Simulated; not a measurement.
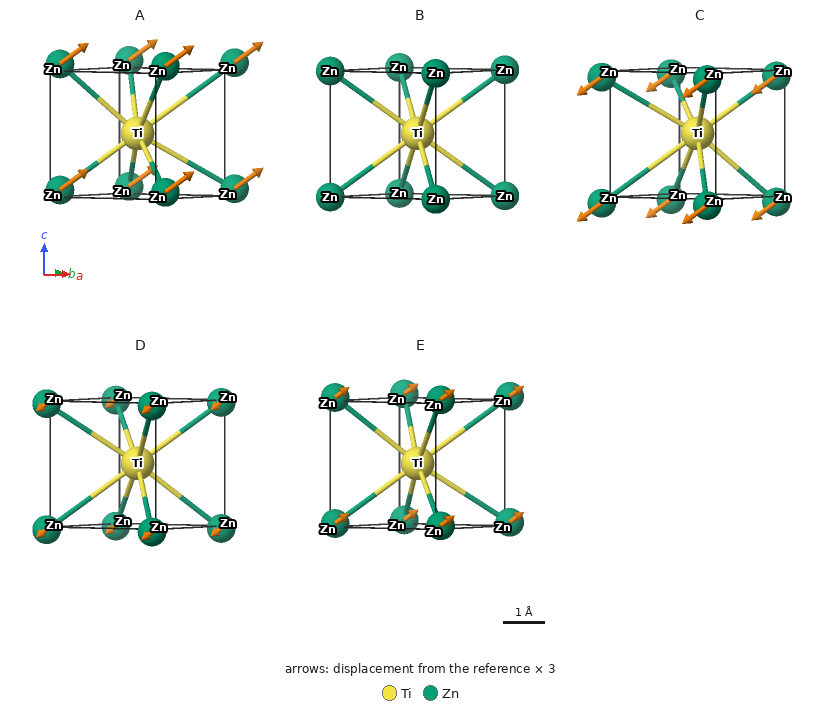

Energy scan for a crystal of TiZn (Pm-3m), in which the whole Zn sublattice is shifted rigidly, towards the nearest copy of atom 1 (Ti) at 2.705 Å, all else fixed. A ball-and-stick model of the cell of the calculation, seen from a free direction. Orange arrows: displacements from the reference.

These are results of an electronic-structure code, DFT PBEsol, scalar-relativistic, plane waves, PAW, not measurements. Settings: plane-wave cutoff 420 eV; k-point mesh 16 × 16 × 16; occupations gaussian; smearing width 0.15 eV; no spin polarisation. Energies (free energies at the smearing named) are counted from the cell as listed in its source, which wasn't relaxed.

Question: Order these geometries by energy, lowest first.

Answer: Lowest first: B (the displacement 0.00 Å, 0.0 meV/cell), D (the displacement 0.1125 Å, 32.6 meV/cell), E (the displacement −0.15 Å, 58.5 meV/cell), C (the displacement 0.2625 Å, 186.6 meV/cell), A (the displacement −0.30 Å, 248.2 meV/cell). Over the whole scan: of the computed points the lowest is at the displacement 0.00 Å, 0.0 meV/cell. The end points stand at 248.2 meV/cell (−0.30 Å) and 248.2 meV/cell (0.30 Å). The curvature at zero is about 5.2 eV/Å² per cell. The well is symmetric. At the highest point the shortest interatomic distance is 2.40 Å, against 2.71 Å in the reference. The distortion takes the space group from Pm-3m to R3m.

Run times: 8 of the runs behind this (PBEsol single point; inputs of 2 atoms) took 1.7 to 6.4 s of wall time each (median 6.2 s), on one thread (processor not recorded). The program was a development build.
